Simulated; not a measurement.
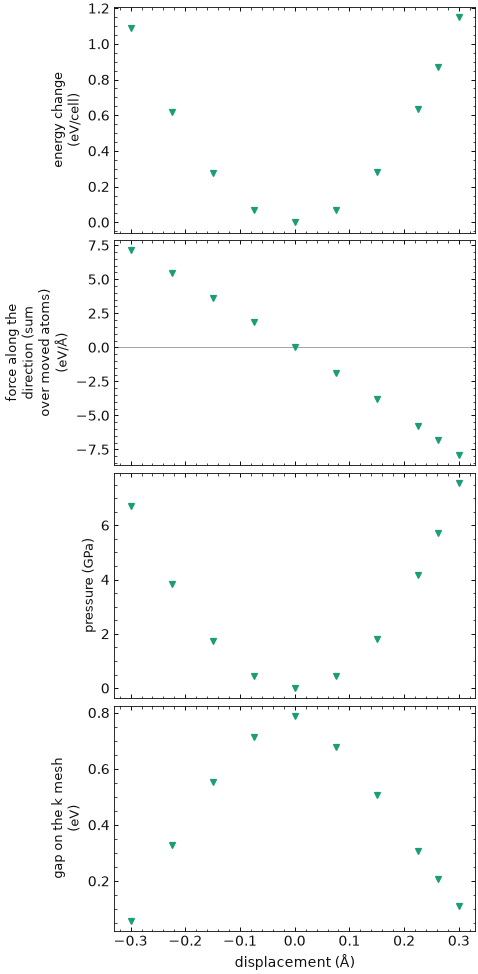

**Figure.** Energy change, force along the direction (sum over moved atoms), pressure and gap on the k mesh against displacement for MoS₂, space group R3m (No. 160).

The energy rises on both sides of the starting structure, which is therefore the lowest of these points. The energy change is 1.09 eV/cell at displacement −0.3000 Å and 1.15 eV/cell at 0.3000 Å; the lowest computed point is at displacement 0.0000 Å (0.00 eV/cell), and no other minimum shows. The force along the direction (sum over moved atoms) falls from 7.1 eV/Å at displacement −0.3000 Å to −7.9 eV/Å at 0.3000 Å, and changes sign near 0.000 Å. The pressure goes from 6.727 GPa at displacement −0.3000 Å to 7.555 GPa at 0.3000 Å, not monotonically, with a low of 0.012 GPa at 0.0000 Å. The gap on the k mesh stays open and runs from 0.059 eV at displacement −0.3000 Å to 0.111 eV at 0.3000 Å, with its largest value, 0.789 eV, at 0.0000 Å.

Calculation: all atoms of one element of a crystal moved along a line, all else fixed, by plane-wave density functional theory with PAW datasets, free energies less that of the undisturbed cell, pressure positive in compression; scalar-relativistic. Level: PBE with D3(BJ), no spin polarisation.

- wave cutoff: 420 eV
- k mesh: 12×12×12
- occupations: Gaussian
- smearing width: 0.05 eV
- k shift: (0, 0, 0) (mesh steps)
- start: relaxed
- moved element: Mo
- direction: (0, −0.7587, 0.6514) (Cartesian unit vector)

The given structure:
```
CELL_PARAMETERS angstrom
1.57647 0.91018 5.99653
-1.57647 0.91018 5.99653
0.00000 -1.82036 5.99653
ATOMIC_POSITIONS crystal
Mo 0.00002 0.00002 0.00002
S 0.75356 0.75356 0.75356
S 0.57972 0.57972 0.57972
```

Timing: 10 of the runs behind this (PBE+D3(BJ) single point; inputs of 3 atoms) took 6.6 to 24 s of wall time each (median 16 s), on one thread of Intel Xeon 6975P-C (Granite Rapids). Launch command: `dft run input.yaml --threads 1 --pin off --max-ram 2560MiB --backend cpu --events-out ev --progress --plain --runs-dir out`. The hosts were shared, so the times are rough. The program was a development build.
